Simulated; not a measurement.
# Geometry relaxation, with input and output: Ge (part 2 of 2)

Continued. System: Ge (I4₁/amd, 4 atoms in the cell). Method: DFT r2SCAN, scalar-relativistic, plane waves, PAW, no spin polarisation; cutoff 500 eV, 10×10×6 k-mesh, Gaussian smearing of 0.02 eV. The structure derives from a Materials Project entry. It belongs to a series of runs on one base structure; here: uniaxial strain along c, a, b and atoms relaxed: -4.0 %.

Geometry of the input (Å; fractional positions):
```
2.8658  2.8658  0.0000
-2.8658  2.8658  0.0000
0.0000  0.0000  5.4479
Ge 0.5000  0.5000  0.5000
Ge 0.5000  0.0000  0.2500
Ge 0.0000  0.0000  0.0000
Ge 0.0000  0.5000  0.7500
```

```
basis re-selected at this cell: Δ(F+E_penalty+E_count) = -8.400e-5 eV, ΔP = +0.001 GPa vs the last step (what re-selecting the basis moved, of the pressure what is left beyond the Pulay correction that the steps carried, after the strain that the cell walked since its last selection, with what the two solves' SCF thresholds leave and, on support functions, any second-order correction that the steps lacked; it is no measure of the basis error at this ecutwfc). This SCF's stress stands 7.11e-4 GPa from its target on what of the cell is left free (relax.cell.stress_tol is 1.50e-2 GPa) and its largest allowed force component is 1.73e-18 eV/Å (relax.f_tol is 8.00e-3 eV/Å): within both
SCF converged after 6 iterations
Free energy (F): -17211.580403 eV
Harris-Foulkes:  -17211.580403 eV  (|F-HF|=1.09e-11)
Internal energy: -17211.580403 eV  (E = F + TS)
E sigma→0 (E₀):  -17211.580403 eV
Fermi energy:    8.849614 eV
--- Per-component energies (eV) ---
  E_band       = -629.485116
  E_kinetic    = 444.928485
  E_local      = -9858.067154  (includes V_loc(G=0)·N_el)
  E_nonlocal   = 1680.284168
  E_hartree    = 4331.572064
  E_xc         = -276.883457
  E_vxc        = -272.281873  (∫ρ·V_xc dr)
  E_paw        = -8136.604460  (= ΣΔE_a)
  E_vpaw       = -1302.764656  (= ΣTr[D̂ρ^β])
  E_aug_tail   = 0.000069  (compensation charges beyond the density's cutoff)
  E_vtau       = 15.271766  (kinetic-family band-sum trace: ∫τ·v_τ [+ j·A + Jᵃ·Aᵃ] dr)
  E_ewald      = -5392.467055
  E_core_change = -4.343063  (= ΣΔE_core)
  E_smearing   = -0.000000  (= −TS)
  E_closure    = 0.000000  (closes the sum)
  Σ components = -17211.580403   (vs F -17211.580403, Δ=0.00e0)
--- Forces (eV/Å), atoms counted from 1 ---
  atom   1  Ge    -0.00000000    -0.00000000    -0.00000000
  atom   2  Ge     0.00000000     0.00000000    -0.00000000
  atom   3  Ge    -0.00000000     0.00000000    -0.00000000
  atom   4  Ge     0.00000000    -0.00000000    -0.00000000
  max |Σ_I F_I| component: 7.63e-17 eV/Å
--- Stress (GPa, compression-positive) ---
        0.000711      -0.000000       0.000000
        0.000000       0.000711       0.000000
        0.000000       0.000000       3.943907
  P = ⅓ Tr σ = 1.3151 GPa (13.151 kbar)
--- Band table (eV; the first three rows and the last of 84) ---
  k-point 0: bands = ["-16.9556", "-16.9556", "-16.9403", "-16.9255", "-16.9255", "-16.8934", "-16.8872", "-16.8639", "-16.8639", "-16.7621", "-16.7621", "-16.7189", "-16.7189", "-16.6745", "-16.6745", "-16.6553", "-16.6510", "-16.6390", "-16.6190", "-16.6190", "-4.8669", "-0.5636", "-0.5636", "4.9980", "4.9980", "8.3631", "8.3631", "8.7710", "9.0032", "9.1811", "9.1811", "11.0526", "11.3384", "11.3384"]
  k-point 1: bands = ["-16.9538", "-16.9538", "-16.9415", "-16.9278", "-16.9278", "-16.8950", "-16.8888", "-16.8783", "-16.8271", "-16.7952", "-16.7544", "-16.7295", "-16.6869", "-16.6771", "-16.6705", "-16.6705", "-16.6430", "-16.6391", "-16.6225", "-16.6225", "-4.7400", "-1.8142", "0.8321", "5.1304", "5.1304", "7.1848", "7.8697", "7.8697", "8.9300", "9.7777", "10.5324", "10.6938", "11.9698", "11.9698"]
  k-point 2: bands = ["-16.9488", "-16.9488", "-16.9409", "-16.9338", "-16.9338", "-16.9186", "-16.8753", "-16.8558", "-16.8266", "-16.7908", "-16.7870", "-16.7090", "-16.6996", "-16.6611", "-16.6599", "-16.6599", "-16.6550", "-16.6359", "-16.6323", "-16.6323", "-4.3613", "-2.8819", "2.3315", "5.5196", "5.5221", "5.5221", "6.9791", "6.9791", "9.0100", "10.0016", "10.6838", "11.7393", "13.2671", "13.2671"]
  k-point 83: bands = ["-16.9855", "-16.9855", "-16.9855", "-16.9855", "-16.8443", "-16.8443", "-16.8443", "-16.8443", "-16.7716", "-16.7716", "-16.7716", "-16.7716", "-16.7293", "-16.7293", "-16.7293", "-16.7293", "-16.5884", "-16.5884", "-16.5884", "-16.5884", "-0.7017", "-0.7017", "-0.7017", "-0.7017", "4.4022", "4.4022", "4.4022", "4.4022", "13.7187", "13.7187", "13.7187", "13.7187", "13.9958", "13.9958"]
--- Relaxed structure (3 steps of the walk, 3 accepted, 1 SCFs on fresh bases) ---
  F+E_penalty+E_count = -17211.58040260 eV   max|allowed force component| = 1.735e-18 eV/Å   (the final SCF, on the basis selected at the relaxed cell)
  cell:  # Å, volume = 89.7546 Å³
    - [2.8701218448419152, 2.8701218448419152, 0.0]
    - [-2.8701218448419152, 2.8701218448419152, 0.0]
    - [0.0, 0.0, 5.4478600462]
  atoms:
    - { symbol: Ge, position: [0.5, 0.5, 0.5] }
    - { symbol: Ge, position: [0.5, 0.0, 0.25] }
    - { symbol: Ge, position: [-7.547311623686585e-37, -2.2970078854698305e-37, 3.369491805364e-35] }
    - { symbol: Ge, position: [0.0, 0.5, 0.75] }
```

### Trajectory as extended XYZ (Å, eV, eV/Å), 4 frames, from step=1 to step=4
```
4
Lattice="2.8658 2.8658 0.0000 -2.8658 2.8658 0.0000 0.0000 0.0000 5.4479" Properties=species:S:1:pos:R:3:forces:R:3 step=1 energy=-17211.58018 pressure_GPa=1.55
Ge    0.0000    2.8658    2.7239    0.0000   0.0000   0.0000
Ge    1.4329    1.4329    1.3620    0.0000   0.0000   0.0000
Ge    0.0000    0.0000    0.0000    0.0000   0.0000   0.0000
Ge   -1.4329    1.4329    4.0859    0.0000   0.0000   0.0000
4
Lattice="2.8697 2.8697 0.0000 -2.8697 2.8697 0.0000 0.0000 0.0000 5.4479" Properties=species:S:1:pos:R:3:forces:R:3 step=2 energy=-17211.58032 pressure_GPa=1.34
Ge    0.0000    2.8697    2.7239    0.0000   0.0000   0.0000
Ge    1.4349    1.4349    1.3620    0.0000   0.0000   0.0000
Ge    0.0000    0.0000    0.0000    0.0000   0.0000   0.0000
Ge   -1.4349    1.4349    4.0859    0.0000   0.0000   0.0000
4
Lattice="2.8701 2.8701 0.0000 -2.8701 2.8701 0.0000 0.0000 0.0000 5.4479" Properties=species:S:1:pos:R:3:forces:R:3 step=3 energy=-17211.58032 pressure_GPa=1.31
Ge    0.0000    2.8701    2.7239    0.0000   0.0000   0.0000
Ge    1.4351    1.4351    1.3620    0.0000   0.0000   0.0000
Ge    0.0000    0.0000    0.0000    0.0000   0.0000   0.0000
Ge   -1.4351    1.4351    4.0859    0.0000   0.0000   0.0000
4
Lattice="2.8701 2.8701 0.0000 -2.8701 2.8701 0.0000 0.0000 0.0000 5.4479" Properties=species:S:1:pos:R:3:forces:R:3 step=4 energy=-17211.58040 pressure_GPa=1.32
Ge    0.0000    2.8701    2.7239    0.0000   0.0000   0.0000
Ge    1.4351    1.4351    1.3620    0.0000   0.0000   0.0000
Ge    0.0000    0.0000    0.0000    0.0000   0.0000   0.0000
Ge   -1.4351    1.4351    4.0859    0.0000   0.0000   0.0000
```

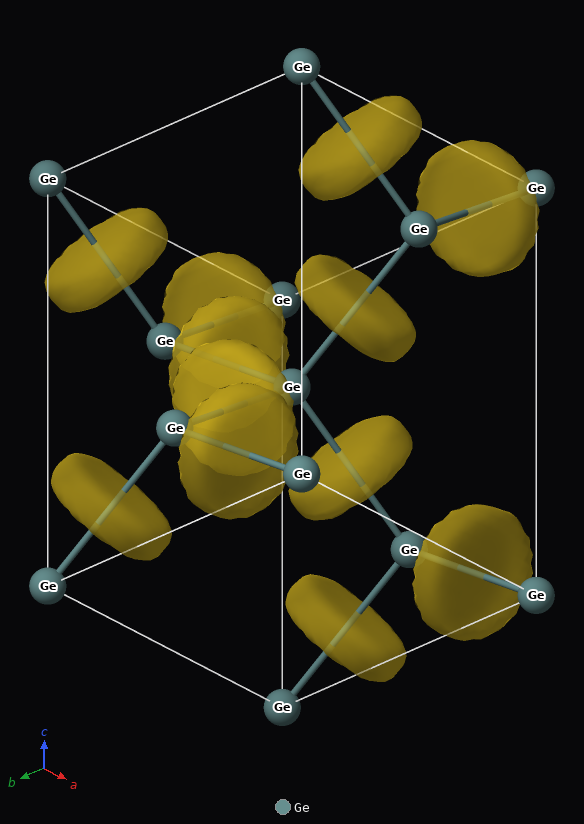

**Figure 1.** Isosurface of the electron localisation function at 0.6 (yellow), seen at an oblique angle. Only the valence region is drawn (cores and ρ < 0.01 e/Å³ removed). Sticks mark near contacts. The outline is the cell set on symmetry axes. The ELF exceeds this value in eight regions between bonded Ge–Ge atoms (shared pairs), counted in one cell of 4 atoms. Profiles from the grid: Ge–Ge (2.44 Å): the ELF peaks at about 0.80 between the atoms (a covalent bond). In a PAW calculation such maps are meaningful between the atoms, not at the nuclei.

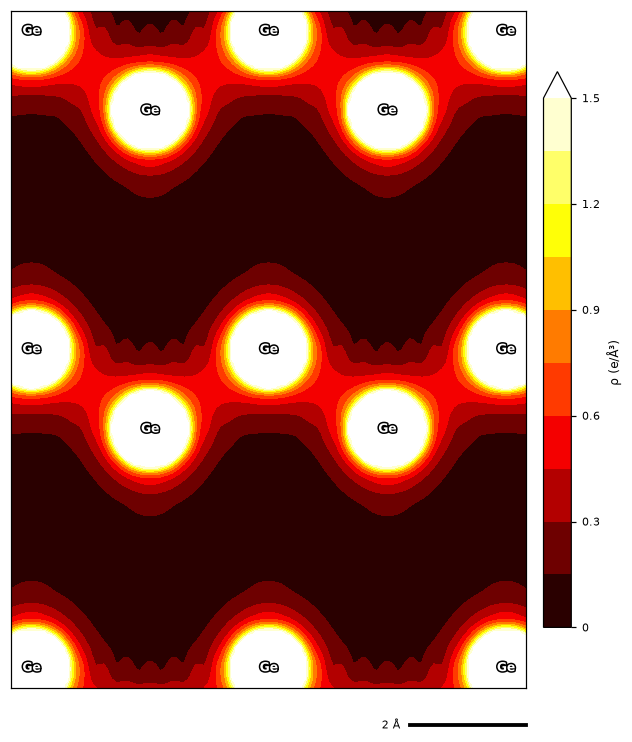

**Figure 2.** Valence charge density (pseudo) on the (010) plane of the conventional cell. Atoms in the plane: Ge. Ge–Ge (2.44 Å): the density is about 0.52 e/Å³ at the midpoint. Away from the nuclei the density in this plane falls to 0.007 e/Å³ at its lowest.

Cost: the r2SCAN cell relaxation behind this (4 atoms in its input) took 99 s of wall time on one thread of Intel Xeon Platinum 8375C (Ice Lake), with a peak memory of 0.71 GiB. Launch command: `dft run input.yaml --threads 1 --pin off --max-ram 2560MiB --backend cpu --events-out ev --progress --plain --runs-dir out`. The host was shared, and the program was a development build.
